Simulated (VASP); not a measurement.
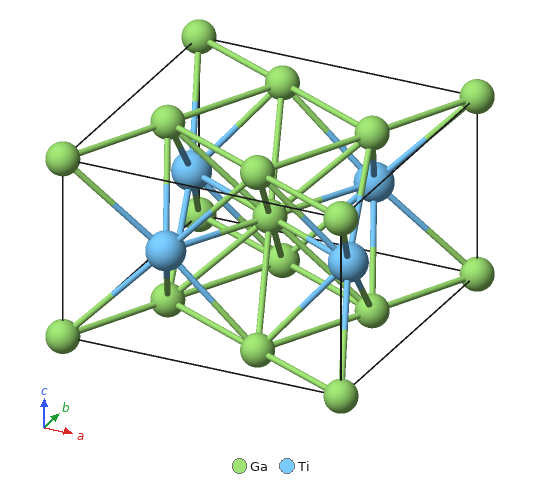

Ti2Ga3, space group P4/m (No. 83), a = 6.284 Å, b = 6.284 Å, c = 4.010 Å, α = 90.00°, β = 90.00°, γ = 90.00°

| site | Wyckoff | x | y | z |
| --- | --- | --- | --- | --- |
| Ga1 | 4j | 0.3910 | 0.8140 | 0.0000 |
| Ga2 | 1d | 0.5000 | 0.5000 | 0.5000 |
| Ga3 | 1a | 0.0000 | 0.0000 | 0.0000 |
| Ti | 4k | 0.1250 | 0.6910 | 0.5000 |

Source: an entry of the Crystallography Open Database, as set up for an electronic-structure calculation.

Q: Compute the Voronoi cell of each site (no radii): faces and volume.

A:
| site | faces above 1 % of the sphere | volume (Å³) | solid angle by neighbour (%) |
| --- | --- | --- | --- |
| Ga1 | 12 | 15.75 | Ti 52 Ga 48 |
| Ga2 | 12 | 15.62 | Ga 58 Ti 42 |
| Ga3 | 12 | 16.17 | Ti 61 Ga 39 |
| Ti | 12 | 15.89 | Ga 78 Ti 22 |

Weighted by multiplicity the volumes add up to the cell volume, 158.3 Å³.

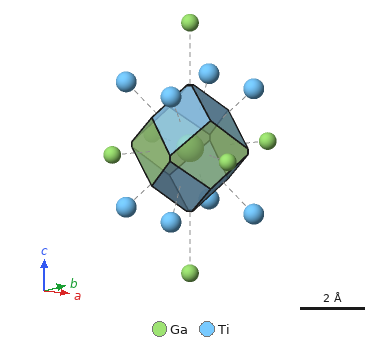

The computed Voronoi cell of Ga3, with the neighbours that bound it.

The PBE single point behind this (10 atoms in its input) took 4.5 min (wall time) on one MPI rank of AMD EPYC 9R45 (Zen 5). The command was `mpirun -np 1 vasp_std > vasp.out`. The host was shared, so the time is rough.
